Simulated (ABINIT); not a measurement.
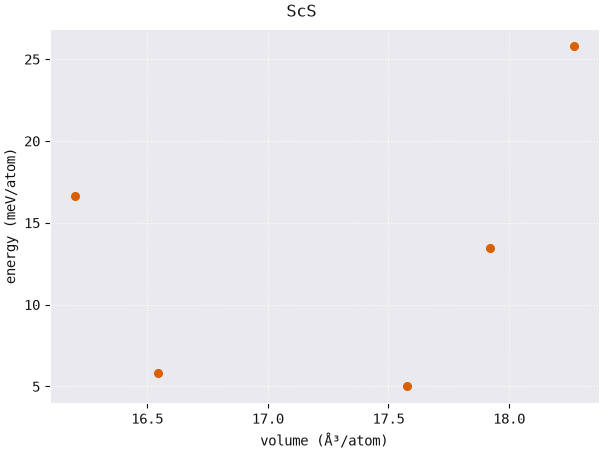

The plot gives the computed energy against volume for ScS, space group Fm-3m (No. 225).

Cell as given: a = 3.653 Å, b = 3.653 Å, c = 3.653 Å, α = 60.00°, β = 60.00°, γ = 60.00°; 2 atoms.

How it was computed, with ABINIT 10.8.3: plane-wave DFT, no spin polarisation; energies at scaled volumes of the given cell, shape and fractions fixed, counted from the fit's minimum, third-order Birch-Murnaghan fit. Level: PBEsol.

```json
{"setting": "k mesh", "value": "9×9×9"}
{"setting": "occupations", "value": "Fermi–Dirac"}
{"setting": "smearing width", "value": "0.05 eV"}
{"setting": "potentials", "value": "JTH PAW PBE v2.0"}
{"setting": "wave cutoff", "value": "544.2 eV"}
{"setting": "program settings", "value": "ecut fine grid 1088.46 eV"}
```

The points at volume 16.89 Å³/atom and 17.23 Å³/atom are left out of the plot. What values does the calculation give there?

```
volume (Å³/atom)  energy (meV/atom)
           16.89               0.65
           17.23               0.56
```

Limits of the calculation: pressures at fixed basis lie under the slope of the energies.

Run time: the PBEsol equation of state behind this (2 atoms in its input) took 1.8 min of wall time on one thread of Arm Neoverse V2. The command was `abinit run.abi > log 2>&1`. The host was shared with other jobs.
